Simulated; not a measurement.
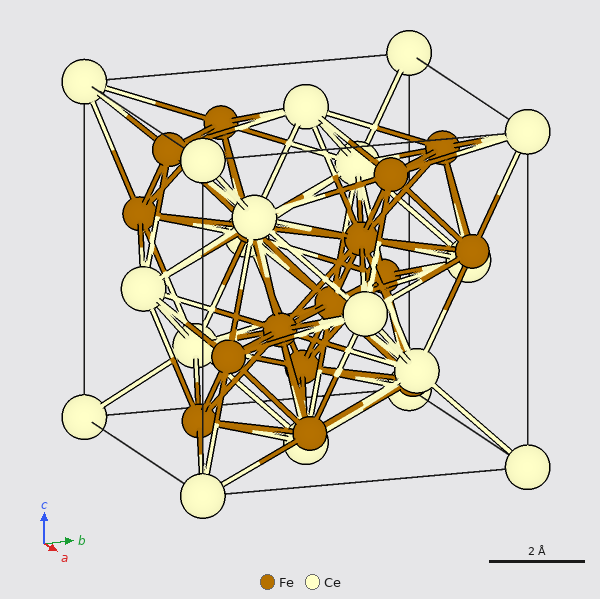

The image is a ball-and-stick drawing of a crystal, viewed slightly off an axis. One conventional unit cell is framed, with atoms on its boundary repeated.

The composition is CeFe₂.

Question: What structure family is shown?

Answer: Cubic Laves phase (C15, MgCu₂ type).

Question: To which atoms is each Fe bonded?

Answer: Six Fe and six Ce (about 2.6 Å to Fe, 3.0 Å to Ce).

Question: What kind of network do the bonds form?

Answer: The bonds build a three-dimensional framework.

The model was built from a structure as deposited in the Crystallography Open Database. Earlier steps of the study may have refined or changed the cell and positions. It went into a calculation with the program.

Cost: the run behind this (6 atoms in its input) needed 3.4 min on 2 threads (processor not recorded). The program was a development build.
